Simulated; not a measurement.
## Run report: LaPb₂₆Se₂₇ (charge +1), field-gradient calculation (part 2 of 2)

The same run, continued: LaPb₂₆Se₂₇ (defect cell, 54 atoms in the cell, total charge +1); DFT, PBE, plane-wave PAW, default files, scalar-relativistic, no spin polarisation; cutoff 420 eV, 2×2×2 k-mesh, Fermi–Dirac smearing of 0.01 eV. The structure derives from an entry of the Crystallography Open Database. It belongs to a series of runs on one base structure; here: La on a Pb site, charge +1, host positions.

### Output, continued
```
            electrostatic potential = -4712.990259 V   contact ρ = 262885.427793 e/Å³
  atom  52  Se V_zz =    -6.979735   η = 0.0000   by run symmetry: allowed
            electrostatic potential = -4712.818516 V   contact ρ = 262882.889013 e/Å³
  atom  53  Se V_zz =    +0.211377   η = 0.0000   by run symmetry: allowed
            electrostatic potential = -4712.990259 V   contact ρ = 262885.427793 e/Å³
  atom  54  Se V_zz =    +0.211377   η = 0.0000   by run symmetry: allowed
            electrostatic potential = -4712.990259 V   contact ρ = 262885.427793 e/Å³
--- Band table (eV) ---
  k-point 0: bands = ["-38.2753", "-38.2753", "-38.2753", "-38.2753", "-38.2753", "-38.2753", "-38.2729", "-38.2729", "-38.2729", "-38.2729", ... 274 levels left out ..., "-3.2507", "-3.2507", "-3.1196", "-3.1161", "-3.1161", "-3.1161", "-3.1033", "-3.1033", "-3.1033", "-3.0904", "-3.0904", "-3.0904", "0.8351", "0.8351", "0.8351", "0.8363", "0.8363", "0.8582", "0.8582", "0.8582", "0.8756", "0.8756", "0.8756", "0.9158", "0.9388", "0.9388", "0.9388", "0.9733", "0.9733",
      "0.9733", "1.0092", "1.4120", "1.5348", "1.5348", "1.5829", "1.5829", "1.5829", "2.7420", "4.7756", "4.7756", "4.7756", "4.8232", "4.8232", "4.8232", "4.8748", "4.8816", "4.8816", "4.9756", "4.9756", "4.9756", "5.3582", "5.7891", "5.7891", "5.9531", "5.9531", "5.9531", "6.1124", "6.1124", "6.1124", "6.1723", "6.1723", "6.1723", "6.1966", "6.1966", "6.1966", "6.3188", "6.3188", "6.3188", "6.3748",
      "6.3748", "6.4847", "6.6995", "6.6995", "6.6995", "6.7269", "6.7269", "6.7269", "6.7519", "6.8607", "6.8607", "6.8607", "7.0983", "7.0983", "7.1286", "7.1286", "7.1286", "7.1914", "7.1914", "7.1914", "7.2087", "7.2087", "7.2087", "7.3318", "7.3318", "7.3907", "7.3907", "7.3907", "7.4448", "7.4448", "7.4448", "7.4855", "7.4855", "7.4855", "7.5287", "7.5287", "7.5287", "7.5398", "7.5398", "7.5762",
      "7.5762", "7.5762", "8.0267", "8.3666", "8.3666", "8.3666", "8.4636", "8.5070", "8.5070", "8.5070", "10.0042", "10.4361", "10.4661", "10.4661", "10.4661", "10.4677", "10.4677", "10.4677", "10.7951", "10.7951", "10.7951", "10.8910", "10.9976", "10.9976", "10.9976", "11.0093", "11.0093", "11.2812", "11.2812", "11.2812", "11.4001", "11.4001", "11.4001", "11.4195", "11.4195", "11.4385", "11.4385", "11.4385", "11.4720", "11.4720",
      "11.4720", "11.5480", "11.6556", "11.6556", "11.6556", "11.7144", "11.7144", "11.8357", "11.8357", "11.8357", "11.8500", "11.8500", "11.8500", "12.0785", "12.0785", "12.0785", "12.1294", "12.1294", "12.3484", "12.3758", "12.3758", "12.3758", "12.3879", "12.3879", "12.3879", "12.8499", "12.8499", "12.8499", "12.9666", "12.9666", "13.0018", "13.2115", "13.2187", "13.2187", "13.3458", "13.3458", "13.3458", "13.8054", "13.8054", "13.8054",
      "13.9238", "13.9238", "13.9238", "14.1526", "14.1526", "14.1526", "14.1925", "14.1925", "14.1925", "14.2022", "14.2022"]
  k-point 1: bands = ["-38.2753", "-38.2753", "-38.2753", "-38.2753", "-38.2753", "-38.2753", "-38.2729", "-38.2729", "-38.2729", "-38.2729", ... 274 levels left out ..., "-3.2997", "-3.2997", "-3.1541", "-3.1254", "-3.1254", "-3.1156", "-3.1112", "-3.1112", "-3.1049", "-3.1049", "-3.1031", "-3.1007", "0.3373", "0.6892", "0.6892", "0.7338", "0.7338", "0.7375", "0.8084", "0.8283", "0.8513", "0.8513", "0.8681", "0.8681", "1.0627", "1.2690", "1.2690", "1.2772", "1.2772",
      "1.3172", "1.3195", "1.3493", "1.3493", "1.3757", "1.3757", "1.3895", "2.0828", "2.1614", "4.7035", "4.7739", "4.7739", "4.8692", "4.8692", "4.8979", "5.2507", "5.2507", "5.3046", "5.3353", "5.3571", "5.3571", "5.4625", "5.4625", "5.4886", "5.5617", "5.6557", "5.6557", "5.9020", "5.9415", "5.9415", "5.9950", "6.0740", "6.0740", "6.0852", "6.1119", "6.1181", "6.1181", "6.2098", "6.2445", "6.2445",
      "6.3760", "6.3760", "6.4610", "6.4610", "6.5253", "6.6046", "6.6046", "6.6591", "6.6591", "6.6856", "6.7180", "6.7284", "6.7284", "6.7378", "6.7596", "6.8941", "6.9325", "6.9325", "7.1223", "7.1223", "7.2657", "7.2657", "7.3377", "7.3377", "7.4902", "7.5354", "7.5877", "7.5877", "7.6195", "7.6195", "7.6571", "7.6572", "7.7122", "7.7122", "7.7771", "7.7771", "7.9146", "8.0326", "8.1923", "8.1923",
      "8.2675", "8.2675", "8.2703", "8.3373", "8.3395", "8.3395", "8.4654", "8.4654", "8.5705", "9.0181", "9.4688", "10.2407", "10.2502", "10.2502", "10.2536", "10.2536", "10.4116", "10.6663", "10.6663", "10.7142", "10.7171", "10.7171", "10.7510", "10.8276", "10.8570", "10.8851", "10.8851", "10.9263", "10.9263", "10.9991", "10.9991", "11.0009", "11.0057", "11.0057", "11.0683", "11.1809", "11.1809", "11.1885", "11.1885", "11.1885",
      "11.1909", "11.3365", "11.4229", "11.4229", "11.4255", "11.8491", "11.8491", "12.0900", "12.2753", "12.2753", "12.3405", "12.5564", "12.7877", "12.7877", "12.7948", "12.7948", "12.8491", "12.8491", "12.8529", "12.8691", "12.8691", "12.8985", "12.8985", "12.9347", "12.9757", "12.9922", "13.0002", "13.0604", "13.0604", "13.0686", "13.0686", "13.1043", "13.1043", "13.1537", "13.2697", "13.3383", "13.3383", "13.3728", "13.3770", "13.3770",
      "13.4500", "13.4500", "13.5902", "13.5902", "13.6985", "13.7162", "13.7607", "13.7610", "13.7610", "13.7789", "13.7789"]
  k-point 2: bands = ["-38.2753", "-38.2753", "-38.2753", "-38.2753", "-38.2753", "-38.2753", "-38.2729", "-38.2729", "-38.2729", "-38.2729", ... 274 levels left out ..., "-3.3248", "-3.3248", "-3.3153", "-3.3058", "-3.3051", "-3.3051", "-3.2933", "-3.1278", "-3.0685", "-3.0084", "-3.0030", "-3.0030", "0.5876", "0.5876", "0.5892", "0.5902", "0.5911", "0.5911", "0.6609", "0.7477", "1.0042", "1.0226", "1.0363", "1.0363", "1.0584", "1.0760", "1.0760", "1.1665", "1.2225",
      "1.2552", "1.2552", "1.4267", "1.5136", "1.5136", "1.5439", "1.7018", "2.0554", "2.1439", "4.1802", "4.4754", "4.5029", "4.5574", "4.5574", "5.2883", "5.3207", "5.3207", "5.4765", "5.5573", "5.6030", "5.6030", "5.6078", "5.6529", "5.7023", "5.7072", "5.7079", "5.7079", "5.7949", "5.8635", "5.9007", "5.9007", "6.1417", "6.1417", "6.1708", "6.1925", "6.2486", "6.2486", "6.2634", "6.2634", "6.2952",
      "6.3540", "6.3696", "6.3788", "6.3788", "6.4048", "6.4048", "6.4531", "6.6217", "6.6241", "6.7376", "6.8418", "6.8418", "6.8648", "6.8648", "6.9372", "6.9910", "6.9910", "7.0266", "7.0389", "7.0715", "7.0715", "7.4072", "7.4568", "7.4785", "7.4785", "7.5531", "7.6002", "7.6369", "7.6520", "7.6520", "7.6777", "7.6795", "7.6795", "7.7013", "7.7294", "7.7360", "7.7845", "7.7845", "7.7889", "7.8014",
      "7.8014", "7.9034", "7.9034", "7.9479", "8.2297", "8.2317", "8.3459", "8.4846", "8.5217", "8.5217", "10.3914", "10.6668", "10.6998", "10.7073", "10.7073", "10.7576", "10.7654", "10.7654", "10.7707", "10.8484", "10.8812", "10.8812", "10.9314", "10.9386", "10.9386", "10.9966", "11.0443", "11.1026", "11.1154", "11.2007", "11.2007", "11.2207", "11.2336", "11.2434", "11.2434", "11.3361", "11.3391", "11.3585", "11.4084", "11.4084",
      "11.4145", "11.4145", "11.4938", "11.6040", "11.6232", "11.6232", "11.8656", "11.8877", "11.8926", "11.9021", "11.9021", "11.9085", "11.9314", "11.9799", "11.9799", "12.0303", "12.1402", "12.4033", "12.4033", "12.5653", "12.5653", "12.5948", "12.6068", "12.6603", "12.6708", "12.6708", "12.7594", "12.7857", "12.8381", "12.8381", "12.8626", "13.1265", "13.1894", "13.2246", "13.2246", "13.3209", "13.3209", "13.3221", "13.4738", "13.4861",
      "13.4877", "13.4886", "13.4886", "13.4891", "13.4896", "13.5030", "13.5601", "13.5601", "13.6917", "13.6917", "14.0507"]
--- Löwdin populations: 54 sites ---
  site symbol       q [e]
     0     La     10.4038
     1     Pb     13.5501
     2     Pb     13.5501
     3     Pb     13.5501
     4     Pb     13.5471
     5     Pb     13.5501
     6     Pb     13.5501
     7     Pb     13.5501
     8     Pb     13.5471
     9     Pb     13.5501
    10     Pb     13.5471
    11     Pb     13.5501
    12     Pb     13.5471
    13     Pb     13.5471
    14     Pb     13.5296
    15     Pb     13.5501
    16     Pb     13.5296
    17     Pb     13.5296
    18     Pb     13.5501
    19     Pb     13.5501
    20     Pb     13.5471
    21     Pb     13.5501
    22     Pb     13.5296
    23     Pb     13.5296
    24     Pb     13.5471
    25     Pb     13.5296
    26     Pb     13.5471
    27     Se     16.3756
    28     Se     16.3756
    29     Se     16.3540
    30     Se     16.3756
    31     Se     16.3751
    32     Se     16.3751
    33     Se     16.3540
    34     Se     16.3751
    35     Se     16.3540
    36     Se     16.3756
    37     Se     16.3751
    38     Se     16.3751
    39     Se     16.3751
    40     Se     16.3782
    41     Se     16.3751
    42     Se     16.3751
    43     Se     16.3751
    44     Se     16.3756
    45     Se     16.3540
    46     Se     16.3751
    47     Se     16.3540
    48     Se     16.3751
    49     Se     16.3751
    50     Se     16.3756
    51     Se     16.3540
    52     Se     16.3756
    53     Se     16.3756
  spilling = 0.001776 (of n_electrons = 806.000000)
```

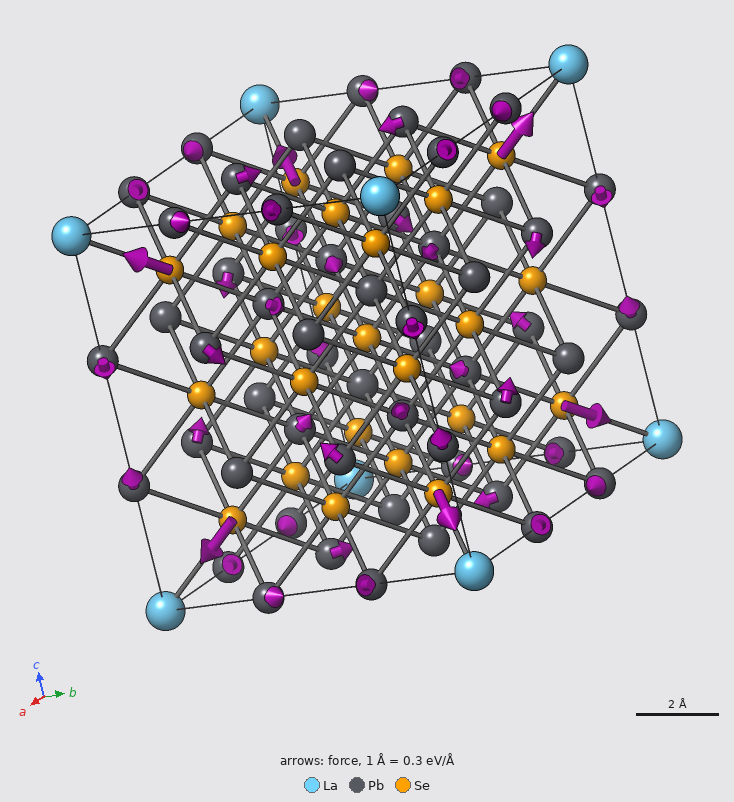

*Forces on the atoms as pink arrows (ball-and-stick view of the cell of the calculation, seen slightly off an axis); the smallest are left out.*

The largest act on Se30, Se34, Se36, Se46, Se48, Se52 (0.45 eV/Å); Pb2, Pb3, Pb4, Pb6, Pb7, Pb8 and 6 more (0.20 eV/Å); Pb15, Pb17, Pb18, Pb23, Pb24, Pb26 (0.16 eV/Å). Atoms are counted from 1 in the order of the input and aren't labelled in the picture. The geometry is not a stationary point of this energy.

The run was set up as follows.

### Input
```yaml
crystal:
  lattice:
    - [0.0, 9.18195, 9.18195]
    - [9.18195, 0.0, 9.18195]
    - [9.18195, 9.18195, 0.0]
  atoms:
    - { symbol: La, position: [0.0, 0.0, 0.0] }
    - { symbol: Pb, position: [0.0, 0.0, 0.3333333333] }
    - { symbol: Pb, position: [0.0, 0.0, 0.6666666667] }
    - { symbol: Pb, position: [0.0, 0.3333333333, 0.0] }
    - { symbol: Pb, position: [0.0, 0.3333333333, 0.3333333333] }
    - { symbol: Pb, position: [0.0, 0.3333333333, 0.6666666667] }
    - { symbol: Pb, position: [0.0, 0.6666666667, 0.0] }
    - { symbol: Pb, position: [0.0, 0.6666666667, 0.3333333333] }
    - { symbol: Pb, position: [0.0, 0.6666666667, 0.6666666667] }
    - { symbol: Pb, position: [0.3333333333, 0.0, 0.0] }
    - { symbol: Pb, position: [0.3333333333, 0.0, 0.3333333333] }
    - { symbol: Pb, position: [0.3333333333, 0.0, 0.6666666667] }
    - { symbol: Pb, position: [0.3333333333, 0.3333333333, 0.0] }
    - { symbol: Pb, position: [0.3333333333, 0.3333333333, 0.3333333333] }
    - { symbol: Pb, position: [0.3333333333, 0.3333333333, 0.6666666667] }
    - { symbol: Pb, position: [0.3333333333, 0.6666666667, 0.0] }
    - { symbol: Pb, position: [0.3333333333, 0.6666666667, 0.3333333333] }
    - { symbol: Pb, position: [0.3333333333, 0.6666666667, 0.6666666667] }
    - { symbol: Pb, position: [0.6666666667, 0.0, 0.0] }
    - { symbol: Pb, position: [0.6666666667, 0.0, 0.3333333333] }
    - { symbol: Pb, position: [0.6666666667, 0.0, 0.6666666667] }
    - { symbol: Pb, position: [0.6666666667, 0.3333333333, 0.0] }
    - { symbol: Pb, position: [0.6666666667, 0.3333333333, 0.3333333333] }
    - { symbol: Pb, position: [0.6666666667, 0.3333333333, 0.6666666667] }
    - { symbol: Pb, position: [0.6666666667, 0.6666666667, 0.0] }
    - { symbol: Pb, position: [0.6666666667, 0.6666666667, 0.3333333333] }
    - { symbol: Pb, position: [0.6666666667, 0.6666666667, 0.6666666667] }
    - { symbol: Se, position: [0.1666666667, 0.1666666667, 0.1666666667] }
    - { symbol: Se, position: [0.1666666667, 0.1666666667, 0.5] }
    - { symbol: Se, position: [0.1666666667, 0.1666666667, 0.8333333333] }
    - { symbol: Se, position: [0.1666666667, 0.5, 0.1666666667] }
    - { symbol: Se, position: [0.1666666667, 0.5, 0.5] }
    - { symbol: Se, position: [0.1666666667, 0.5, 0.8333333333] }
    - { symbol: Se, position: [0.1666666667, 0.8333333333, 0.1666666667] }
    - { symbol: Se, position: [0.1666666667, 0.8333333333, 0.5] }
    - { symbol: Se, position: [0.1666666667, 0.8333333333, 0.8333333333] }
    - { symbol: Se, position: [0.5, 0.1666666667, 0.1666666667] }
    - { symbol: Se, position: [0.5, 0.1666666667, 0.5] }
    - { symbol: Se, position: [0.5, 0.1666666667, 0.8333333333] }
    - { symbol: Se, position: [0.5, 0.5, 0.1666666667] }
    - { symbol: Se, position: [0.5, 0.5, 0.5] }
    - { symbol: Se, position: [0.5, 0.5, 0.8333333333] }
    - { symbol: Se, position: [0.5, 0.8333333333, 0.1666666667] }
    - { symbol: Se, position: [0.5, 0.8333333333, 0.5] }
    - { symbol: Se, position: [0.5, 0.8333333333, 0.8333333333] }
    - { symbol: Se, position: [0.8333333333, 0.1666666667, 0.1666666667] }
    - { symbol: Se, position: [0.8333333333, 0.1666666667, 0.5] }
    - { symbol: Se, position: [0.8333333333, 0.1666666667, 0.8333333333] }
    - { symbol: Se, position: [0.8333333333, 0.5, 0.1666666667] }
    - { symbol: Se, position: [0.8333333333, 0.5, 0.5] }
    - { symbol: Se, position: [0.8333333333, 0.5, 0.8333333333] }
    - { symbol: Se, position: [0.8333333333, 0.8333333333, 0.1666666667] }
    - { symbol: Se, position: [0.8333333333, 0.8333333333, 0.5] }
    - { symbol: Se, position: [0.8333333333, 0.8333333333, 0.8333333333] }
total_charge: 1
kpoints:
  mp_grid: { grid: [2, 2, 2] }
scf:
  occupations: { method: fermi_dirac, width: 0.01 }
hamiltonian:
  xc: pbe
  pseudopotentials: { kind: paw }
output:
  forces: true
  stress: true
  populations: true
  efg: { quadrupole_moments_barn: { La: 0.206 }, contact_densities: true }
```

Launched with:
```bash
dft run input.yaml --threads 4 --pin off --max-ram 10240MiB --backend cpu --events-out ev --progress --plain --runs-dir out
```

### Summary

```json
{"quantity": "outcome", "value": "converged"}
{"quantity": "electrons treated", "value": "806"}
{"quantity": "free energy", "value": "−463524.6956 eV"}
{"quantity": "Fermi energy", "value": "9.243 eV"}
{"quantity": "gap on the k-point mesh", "value": "0.45 eV"}
{"quantity": "pressure", "value": "2.51 GPa"}
{"quantity": "field gradient V_zz (10²¹ V/m²)", "value": "La 0.0000, Pb −2.77, Pb −2.77, Pb −2.77, Pb −0.0750, Pb −2.77, Pb −2.77, Pb −2.77 (the first 8 of 54 sites)"}
{"quantity": "largest force (length of the vector)", "value": "0.448 eV/Å"}
{"quantity": "hardware", "value": "4 threads of Arm Neoverse V1, 24 GiB of memory available, shared host"}
{"quantity": "wall time", "value": "1.8 min (CPU time 7 min)"}
{"quantity": "peak memory", "value": "7.5 GiB"}
```

Notes on the run: the field gradients leave out spin–orbit coupling. The cell is charged and computed with a neutralising background, so its energy and pressure depend on the cell and aren't those of a real crystal. Spin–orbit coupling is left out, which matters for Pb.
